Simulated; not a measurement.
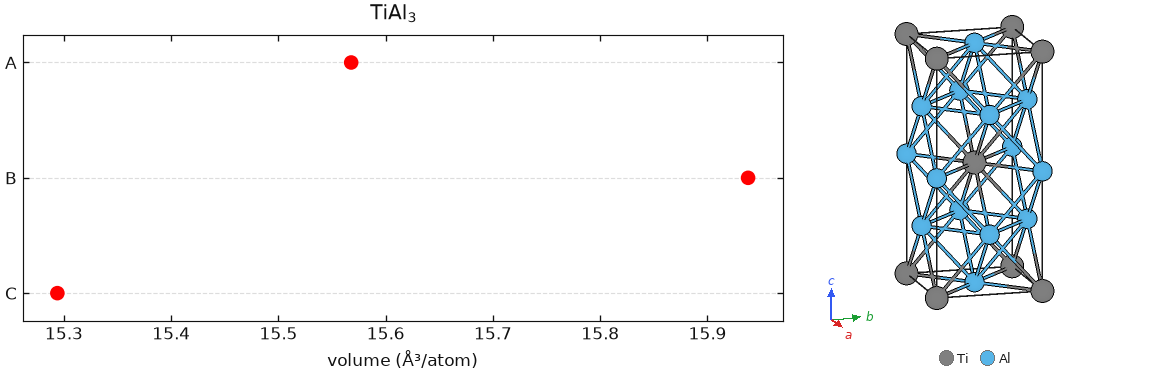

The figure shows the volume by functional for TiAl₃, space group I4/mmm (No. 139). The labels are replaced by letters. In alphabetical order the cases are: PBE; PBE+D3(BJ); PBEsol. The conventional cell is drawn beside the plot.

Starting cell:
```
CELL_PARAMETERS angstrom
-1.91111 1.91111 4.28067
1.91111 -1.91111 4.28067
1.91111 1.91111 -4.28067
ATOMIC_POSITIONS crystal
Ti 0.00000 0.00000 0.00000
Al 0.50000 0.50000 0.00000
Al 0.75000 0.25000 0.50000
Al 0.25000 0.75000 0.50000
```

Method: volume and cell lengths of one structure relaxed by several density functionals; plane waves with PAW datasets, Γ-centred k mesh. All runs: no spin polarisation.

| setting | value |
| --- | --- |
| occupations | Gaussian |
| smearing width | 0.1 eV |

The space group named is that of the starting cell.

Which letter stands for which functional?

A: PBEsol (15.6 Å³/atom); B: PBE (15.9 Å³/atom); C: PBE+D3(BJ) (15.3 Å³/atom).

Cost: 3 of the runs behind this (inputs of 4 atoms) took 82 s to 2.2 min of wall time each, on one thread of AMD EPYC (Zen 3) or Arm Neoverse V2. The hosts were shared, so the times are rough. The program was a development build.
